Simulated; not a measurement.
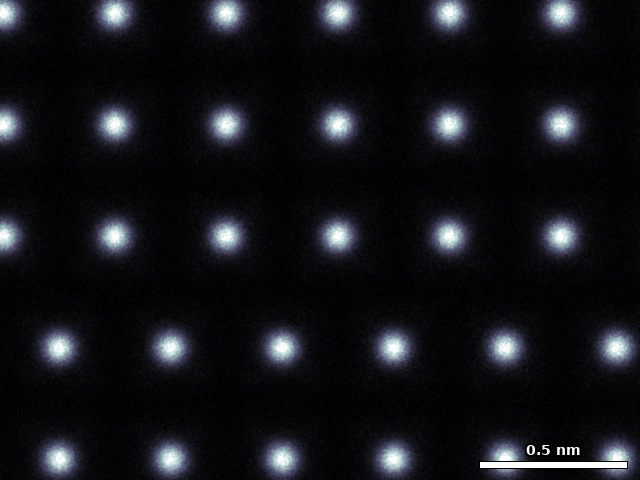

HAADF-like image of TlClO4 (F-43m, No. 216) along [001]. Simulated incoherent Z contrast: every atom adds Z^1.8 spread by a probe of 0.81 Å full width; channelling and multiple scattering are left out. The probe carries 25 % of its weight in a tail 2.5 times as wide. Shot noise was added.

One planar defect was built into the perfect crystal by geometry alone, without relaxation. Host structure: a calculation's input based on an entry of the Crystallography Open Database (the cell may be rescaled by a few per cent).

Question: Where does the periodic pattern break, and how?

Answer: A planar fault (a stacking fault or antiphase boundary) runs horizontally about 10 Å below the top edge. The part above it is shifted along the boundary by 1/2 of the 3.83 Å repeat of the rows (1.9 Å to the right, the same as to the left); both parts keep the same orientation.
